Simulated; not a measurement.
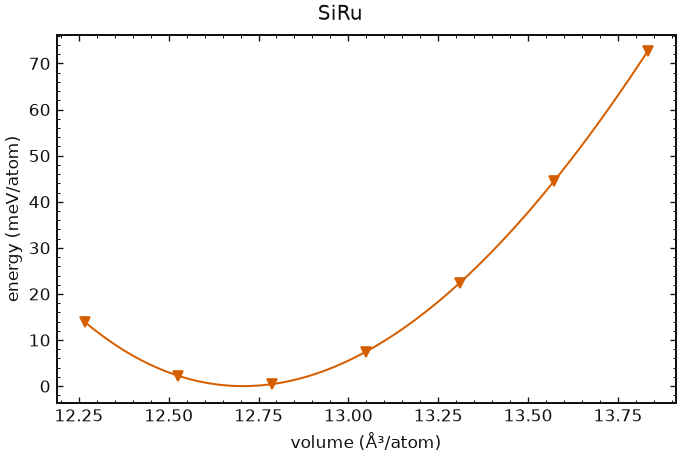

Plotted: energy against volume for SiRu, space group P2_13 (No. 198).

Starting cell:
```
CELL_PARAMETERS angstrom
4.70860 0.00000 0.00000
0.00000 4.70860 0.00000
0.00000 0.00000 4.70860
ATOMIC_POSITIONS crystal
Ru 0.12941 0.12941 0.12941
Ru 0.37059 0.87059 0.62941
Ru 0.62941 0.37059 0.87059
Ru 0.87059 0.62941 0.37059
Si 0.83758 0.83758 0.83758
Si 0.66242 0.16242 0.33758
Si 0.33758 0.66242 0.16242
Si 0.16242 0.33758 0.66242
```

Method: plane-wave DFT, no spin polarisation; energies at scaled volumes of the given cell, shape and fractions fixed, counted from the fit's minimum, third-order Birch-Murnaghan fit. Level: LDA.

| setting | value |
| --- | --- |
| k mesh | 6×6×6 |
| occupations | Fermi–Dirac |
| smearing width | 0.05 eV |
| potentials | built-in PAW |
| wave cutoff | 420 eV |
| density cutoff | 1680 eV |

This calculation gives: equilibrium volume 12.71 Å³/atom and bulk modulus 274 GPa.

Now the level changes from LDA to PBEsol. How do these quantities change?

The equilibrium volume rises from 12.71 to 12.93 Å³/atom (+1.7 %) and the bulk modulus falls from 274 to 263 GPa (−4.0 %).

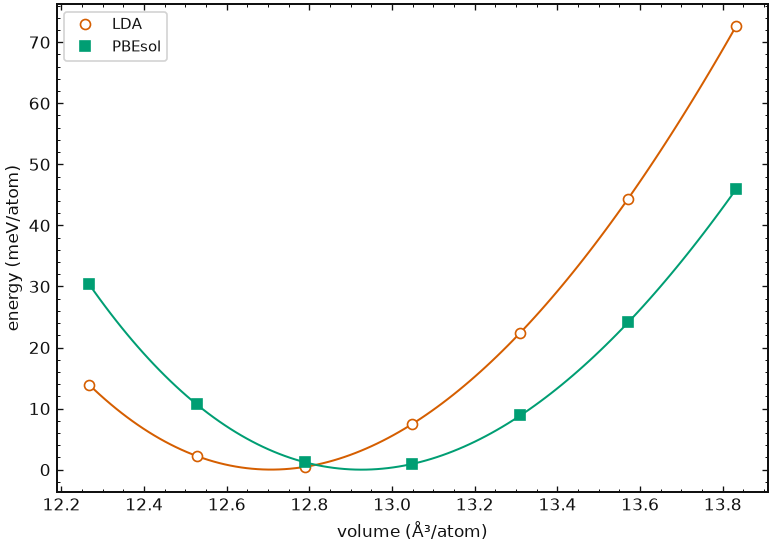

The two results together.

For both, limits of the calculation: shape and atomic fractions are frozen while scaling, which makes layered, chain and framework solids too stiff.

V0 and the bulk modulus come from third-order Birch–Murnaghan fits.

Wall time of the runs with 8 atoms in the input: PBEsol single point (7 runs), 3 to 4.9 s each; LDA single point (7 runs), 2.5 to 3.7 s each; LDA equation of state, 22 s; PBEsol equation of state, 24 s. They ran on 4 threads of Arm Neoverse V1 or Intel Xeon Platinum 8375C (Ice Lake). The times give a sense of scale, and aren't a controlled comparison. The hosts were shared with other jobs. The program was a development build.
